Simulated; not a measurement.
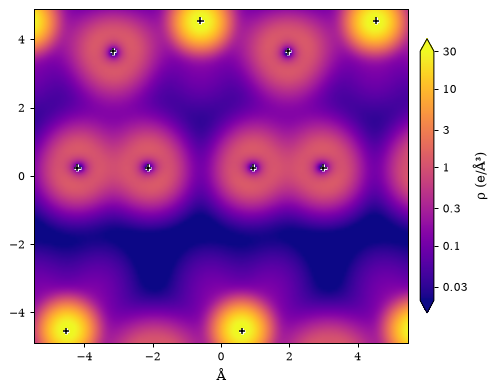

The valence pseudo-density on a plane through atoms (crosses mark nuclei in the plane).

All numbers below come from DFT PBE, scalar-relativistic, plane waves, PAW.

Candidates:
A. PtSe2, a = 3.75 Å, b = 3.75 Å, c = 6.50 Å, α = 90.00°, β = 90.00°, γ = 120.00°. Space group P-3m1; a structure from a database of computed crystals, not necessarily the ambient phase.
B. Bi2Te3, a = 4.42 Å, b = 4.42 Å, c = 29.84 Å, α = 90.00°, β = 90.00°, γ = 120.00°. Space group R3m; not relaxed (largest force 1.2 eV/Å).
C. HfS3, a = 5.13 Å, b = 3.60 Å, c = 9.17 Å, α = 90.00°, β = 97.56°, γ = 90.00°. Space group P2₁/m; a structure from a database of computed crystals, not necessarily the ambient phase; not relaxed (largest force 0.5 eV/Å); computed pressure about 2 GPa in this cell.

Which system is this?

Candidate C: HfS3 on the (010) plane of the conventional cell, which holds Hf and S. S–S (2.07 Å): ρ is about 0.94 e/Å³ halfway. Hf–S (2.72 Å): ρ is about 0.32 e/Å³ halfway.

Wall-clock times: PBE cell relaxation (3 atoms), 39 s on one thread; PBE single point (2 runs, 5 to 8 atoms), 25 to 62 s each on 1 to 2 threads. They ran on various AMD EPYC and Intel Xeon processors. The times give a sense of scale, and aren't a controlled comparison. The hosts were shared, so the times are rough. The program was a development build.
